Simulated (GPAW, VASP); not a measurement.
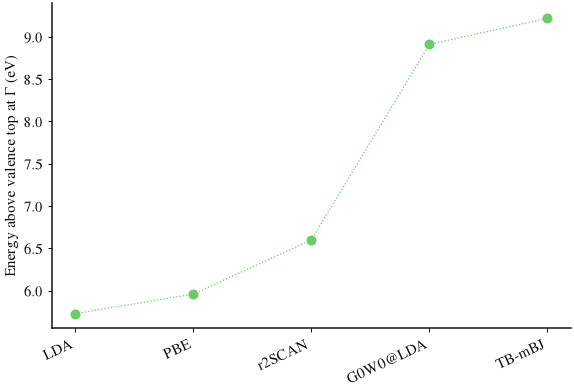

Lowest conduction level at Γ, counted from the valence-band top at Γ, by several methods on one cell of SiO2, space group I-42d (No. 122), 6 atoms in the primitive cell; a = 4.955 Å, c = 7.311 Å (tetragonal axes). All runs are without spin-orbit coupling and carry no moments. The cell is at 7 GPa in PBE.

> How do the methods rank at Γ?

From low to high: LDA 5.73, PBE 5.96, r2SCAN 6.60, G0W0@LDA 8.91, TB-mBJ 9.22 eV.

| method | program | Γ (eV) |
| --- | --- | --- |
| LDA | GPAW | 5.73 |
| PBE | GPAW | 5.96 |
| r2SCAN | GPAW | 6.60 |
| G0W0@LDA | VASP | 8.91 |
| TB-mBJ | GPAW | 9.22 |

Settings. LDA: the program's PAW data sets (release 1.2.1) made for this functional, 5×5×5 k mesh, 800 eV cutoff, Fermi-Dirac smearing of 0.05 eV (GPAW 26.7.0). PBE: GPAW PAW data sets (gpaw-data 1.2.1), 8×8×8 k mesh, 800 eV cutoff, Fermi-Dirac smearing of 0.05 eV (GPAW 26.7.0). r2SCAN: GPAW PAW data sets (gpaw-data 1.2.1), 5×5×5 k mesh, 800 eV cutoff, Fermi-Dirac smearing of 0.05 eV (GPAW). G0W0@LDA: LDA, VASP PAW LDA potentials, release 64 (Si_GW, O_GW), 4×4×4 k mesh, 500 eV cutoff, Gaussian smearing of 0.01 eV (VASP), G0W0 with GW iterations 1, cutoff of the response function 150 eV, frequency points 50 and empty bands 374. TB-mBJ: GPAW PAW data sets for LDA (gpaw-data 1.2.1), 6×6×6 k mesh, 800 eV cutoff, Fermi-Dirac smearing of 0.05 eV (GPAW 26.7.0).

The runs come from different programs and meshes, which adds differences of its own. The usual form of SiO2 is α-quartz. LDA, GGA and most meta-GGA functionals understate gaps. r2SCAN and TB-mBJ: the PAW data sets were made with another functional. G0W0@LDA: the k mesh is coarse, so the values aren't converged. G0W0@LDA: bands, screening cutoff and mesh are small and nothing is extrapolated, so the quasiparticle values aren't converged. TB-mBJ: this is a model potential built to give gaps, with no total energy. The GW values are at finite bands, cutoffs and mesh, short of the basis limit.

Wall times: LDA band structure in GPAW, 3.1 min on one thread; PBE single point in GPAW, 3.5 min on one thread; r2SCAN band structure in GPAW, 11 min on one thread; TB-mBJ single point in GPAW, 18 min on one thread. They ran on various Arm Neoverse and Intel Xeon processors. Each time covers all that its run computed. The hosts were shared, so the times are rough.
